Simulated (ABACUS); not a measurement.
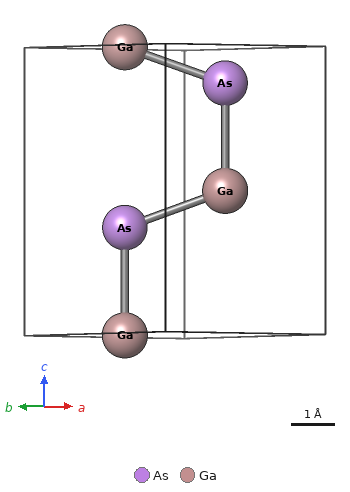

Fig. 1: The structure (ball-and-stick view of the cell of the calculation, seen at an oblique angle).

**GaAs: single-point calculation at one volume of an equation of state (part 1 of 2)**

- system: GaAs (P6₃mc, 4 atoms in the cell)
- method: Kohn-Sham DFT of a periodic cell, HCTH407, PseudoDojo NC SR 0.4.1 PBE standard, no spin polarisation (ABACUS 3.10.1)

The structure derives from a Materials Project entry. It belongs to a series of runs on one base structure; here: volume scaled by 1.06.

## Log
```
ABACUS v3.10.1

               Atomic-orbital Based Ab-initio Computation at UStc

 ------------------------------------------------------------------------------------

 READING GENERAL INFORMATION
                           global_out_dir = OUT.GaAs/
                           global_in_card = INPUT
                               pseudo_dir = ./
                              orbital_dir =
                                    DSIZE = 4
                                    GSIZE = 1

 READING UNITCELL INFORMATION
                                    ntype = 2
                  lattice constant (Bohr) = 1.88973
              lattice constant (Angstrom) = 1

 READING ATOM TYPE 1
                               atom label = As
                      L=0, number of zeta = 1
                      L=1, number of zeta = 1
                      L=2, number of zeta = 1
             number of atom for this type = 2

 READING ATOM TYPE 2
                               atom label = Ga
                      L=0, number of zeta = 1
                      L=1, number of zeta = 1
                      L=2, number of zeta = 1
             number of atom for this type = 2

                        TOTAL ATOM NUMBER = 4
DIRECT COORDINATES
    atom                   x                   y                   z     mag                  vx                  vy                  vz
taud_As1            0.6666666667        0.3333333333        0.8740159000  0.0000        0.0000000000        0.0000000000        0.0000000000
taud_As2            0.3333333333        0.6666666667        0.3740159000  0.0000        0.0000000000        0.0000000000        0.0000000000
taud_Ga1            0.6666666667        0.3333333333        0.4999841000  0.0000        0.0000000000        0.0000000000        0.0000000000
taud_Ga2            0.3333333333        0.6666666667        0.9999841000  0.0000        0.0000000000        0.0000000000        0.0000000000

                          Volume (Bohr^3) = 650.712
                             Volume (A^3) = 96.4255

 Lattice vectors: (Cartesian coordinate: in unit of a_0)
             +4.07192                  +0                  +0
             -2.03596            +3.52638                  +0
                   +0                  +0            +6.71528
 Reciprocal vectors: (Cartesian coordinate: in unit of 2 pi/a_0)
            +0.245585           +0.141788                  -0
                   -0           +0.283577                  -0
                   +0                  -0           +0.148914
 The esolver type has been set to : ksdft_pw

                PAO radial cut off (Bohr) = 10

 Read in pseudopotential file is As.upf
                     pseudopotential type = NC
          exchange-correlation functional = PBE
                 nonlocal core correction = 1
                        valence electrons = 15
                                     lmax = 2
                           number of zeta = 3
                     number of projectors = 6
                           L of projector = 0
                           L of projector = 0
                           L of projector = 1
                           L of projector = 1
                           L of projector = 2
                           L of projector = 2
 XC functional updated to : GGA_XC_HCTH_407
          exchange-correlation functional = GGA_XC_HCTH_407
                PAO radial cut off (Bohr) = 10

 Read in pseudopotential file is Ga.upf
                     pseudopotential type = NC
          exchange-correlation functional = PBE
                 nonlocal core correction = 1
                        valence electrons = 13
                                     lmax = 2
                           number of zeta = 3
                     number of projectors = 6
                           L of projector = 0
                           L of projector = 0
                           L of projector = 1
                           L of projector = 1
                           L of projector = 2
                           L of projector = 2
 XC functional updated to : GGA_XC_HCTH_407
          exchange-correlation functional = GGA_XC_HCTH_407
     initial pseudo atomic orbital number = 36

 SETUP THE ELECTRONS NUMBER
            electron number of element As = 15
      total electron number of element As = 30
            electron number of element Ga = 13
      total electron number of element Ga = 26
            AUTOSET number of electrons:  = 56
                           occupied bands = 28
                                   NBANDS = 34
                                   NLOCAL = 36

%%%%%%%%%%%%%%%%%%%%%%%%%%%%%%%%%%%%%%%%%%%%%%%%%%%%%%%%%%%%%%%%%%%%%%%%%%%%%%%%%%%%%%%%%%%%%%%%%%%%%%%%%%
 Warning: the number of valence electrons in pseudopotential > 5 for As: [Ar] 3d10 4s2 4p3
 Warning: the number of valence electrons in pseudopotential > 3 for Ga: [Ar] 3d10 4s2 4p1
 Pseudopotentials with additional electrons can yield (more) accurate outcomes, but may be less efficient.
 If you're confident that your chosen pseudopotential is appropriate, you can safely ignore this warning.
%%%%%%%%%%%%%%%%%%%%%%%%%%%%%%%%%%%%%%%%%%%%%%%%%%%%%%%%%%%%%%%%%%%%%%%%%%%%%%%%%%%%%%%%%%%%%%%%%%%%%%%%%%

 SETUP THE PLANE WAVE BASIS
 energy cutoff for charge/potential (unit:Ry) = 336
            fft grid for charge/potential = [ 45, 45, 75 ]
                        fft grid division = [ 1, 1, 1 ]
        big fft grid for charge/potential = [ 45, 45, 75 ]
                                     nbxx = 151875
                                     nrxx = 151875

 SETUP PLANE WAVES FOR CHARGE/POTENTIAL
                    number of plane waves = 67695
                         number of sticks = 1369

 PARALLEL PW FOR CHARGE/POTENTIAL
     PROC   COLUMNS(POT)             PW
        1           1369          67695
 --------------- sum -------------------
        1           1369          67695
                            number of |g| = 3033
                                  max |g| = 30.3841
                                  min |g| = 0

----------- Double Check Mixing Parameters Begin ------------
mixing_type: broyden
mixing_beta: 0.7
mixing_gg0: 1
mixing_gg0_min: 0.1
mixing_ndim: 8
----------- Double Check Mixing Parameters End ------------

 LATTICE VECTORS: (CARTESIAN COORDINATE: IN UNIT OF A0)
             +4.07192                  +0                  +0
             -2.03596            +3.52638                  +0
                   +0                  +0            +6.71528
                       right hand lattice = 1
                                   NORM_A = 4.07192
                                   NORM_B = 4.07192
                                   NORM_C = 6.71528
                           ALPHA (DEGREE) = 90
                           BETA  (DEGREE) = 90
                           GAMMA (DEGREE) = 120

 The lattice vectors have been changed (STRU_SIMPLE.cif)

(for optimal symmetric configuration:)
                             BRAVAIS TYPE = 4
                     BRAVAIS LATTICE NAME = 04. Hexagonal cell
                                    ibrav = 4
                                    IBRAV = 4
                                  BRAVAIS = HEXAGONAL CELL
                       LATTICE CONSTANT A = 4.07192
                                C/A RATIO = 1.64917
Original cell was already a primitive cell.
                        ROTATION MATRICES = 24
              PURE POINT GROUP OPERATIONS = 6
                   SPACE GROUP OPERATIONS = 12
                                       C2 = 0
                                       C3 = 2
                                       C4 = 0
                                       C6 = 0
                                       S1 = 3
                                       S3 = 0
                                       S4 = 0
                                       S6 = 0
                              POINT GROUP = C_3v
                                       C2 = 1
                                       C3 = 2
                                       C4 = 0
                                       C6 = 2
                                       S1 = 6
                                       S3 = 0
                                       S4 = 0
                                       S6 = 0
               POINT GROUP IN SPACE GROUP = C_6v

 SETUP K-POINTS
                                    nspin = 1
                   Input type of k points = Monkhorst-Pack(Gamma)
                                   nkstot = 108
                       right hand lattice = 1
(for reciprocal lattice: )
                             BRAVAIS TYPE = 4
                     BRAVAIS LATTICE NAME = 04. Hexagonal cell
                                    ibrav = 4
                       right hand lattice = 1
(for k-lattice: )
                             BRAVAIS TYPE = 4
                     BRAVAIS LATTICE NAME = 04. Hexagonal cell
                                    ibrav = 4
                       right hand lattice = 1
                        ROTATION MATRICES = 24
                               nkstot_ibz = 14
K-POINTS REDUCTION ACCORDING TO SYMMETRY
     IBZ    DIRECT_X    DIRECT_Y    DIRECT_Z  WEIGHT  ibz2bz
       1  0.00000000  0.00000000  0.00000000  0.0093       0
       2 -0.16666667  0.16666667  0.00000000  0.0556       1
       3 -0.33333333  0.33333333  0.00000000  0.0556       2
       4  0.50000000  0.50000000  0.00000000  0.0278       3
       5 -0.16666667  0.33333333  0.00000000  0.0556       7
       6  0.50000000  0.33333333  0.00000000  0.1111       8
       7  0.33333333  0.33333333  0.00000000  0.0185      14
       8  0.00000000  0.00000000  0.33333333  0.0185      36
       9 -0.16666667  0.16666667  0.33333333  0.1111      37
      10 -0.33333333  0.33333333  0.33333333  0.1111      38
      11  0.50000000  0.50000000  0.33333333  0.0556      39
      12 -0.16666667  0.33333333  0.33333333  0.1111      43
      13  0.50000000  0.33333333  0.33333333  0.2222      44
      14  0.33333333  0.33333333  0.33333333  0.0370      50

                               nkstot now = 14
[... K-POINTS DIRECT COORDINATES: 14 rows ...]

           k-point number in this process = 4
       minimum distributed K point number = 3
[... stars of the k points ...]

[... K-POINTS CARTESIAN COORDINATES: 4 rows ...]

[... K-POINTS DIRECT COORDINATES: 4 rows ...]

 SETUP PLANE WAVES FOR WAVE FUNCTIONS
     energy cutoff for wavefunc (unit:Ry) = 84
              fft grid for wave functions = [ 45, 45, 75 ]
                    number of plane waves = 10913
                         number of sticks = 421

 PARALLEL PW FOR WAVE FUNCTIONS
     PROC   COLUMNS(POT)             PW
        1            421          10913
 --------------- sum -------------------
        1            421          10913

 SETUP NONLOCAL PSEUDOPOTENTIALS IN PLANE WAVE BASIS
 As non-local projectors:
 projector 1 L=0
 projector 2 L=0
 projector 3 L=1
 projector 4 L=1
 projector 5 L=2
 projector 6 L=2
 Ga non-local projectors:
 projector 1 L=0
 projector 2 L=0
 projector 3 L=1
 projector 4 L=1
 projector 5 L=2
 projector 6 L=2
      TOTAL NUMBER OF NONLOCAL PROJECTORS = 72

 Init Non-Local PseudoPotential table :
 Init Non-Local-Pseudopotential done.

                                     npwx = 8473

 Make real space PAO into reciprocal space.
       max mesh points in Pseudopotential = 1001
     dq(describe PAO in reciprocal space) = 0.01
                                    max q = 1104

 number of pseudo atomic orbitals for As is 3
WARNING: norm of atomic wavefunction # 3 of atomic type As is 0.99996, renormalized

 number of pseudo atomic orbitals for Ga is 3
WARNING: norm of atomic wavefunction # 2 of atomic type Ga is 0.999997, renormalized
WARNING: norm of atomic wavefunction # 3 of atomic type Ga is 0.998668, renormalized

 -------------------------------------------
 SELF-CONSISTENT
 -------------------------------------------
                                 init_chg = atomic

 PW ALGORITHM --------------- ION=   1  ELEC=   1--------------------------------

 Notice: Threshold on eigenvalues was too large.
 hsover_error=0.56 > DRHO=0.118809
 Origin diag ethr = 0.01
 New diag ethr = 0.000212159

 Density error is 0.120273330136
                          Error Threshold = 0.000212158703754
----------------------------------------------------------
     Energy           Rydberg                 eV
----------------------------------------------------------
 E_KohnSham     -737.2936326558      -10031.3945032374
 E_Harris       -733.0713558210      -9973.9474797508
 E_Fermi        0.5561883639         7.5673309099
----------------------------------------------------------

 PW ALGORITHM --------------- ION=   1  ELEC=   2--------------------------------

 Density error is 0.0102602250381
                          Error Threshold = 0.000214773803815
```

Hardware: the HCTH407 equation of state behind this (4 atoms in its input) on 4 MPI ranks of AMD EPYC 9R14 (Zen 4). Launch command: `OMP_NUM_THREADS=1 mpirun -np 4 abacus > log`.
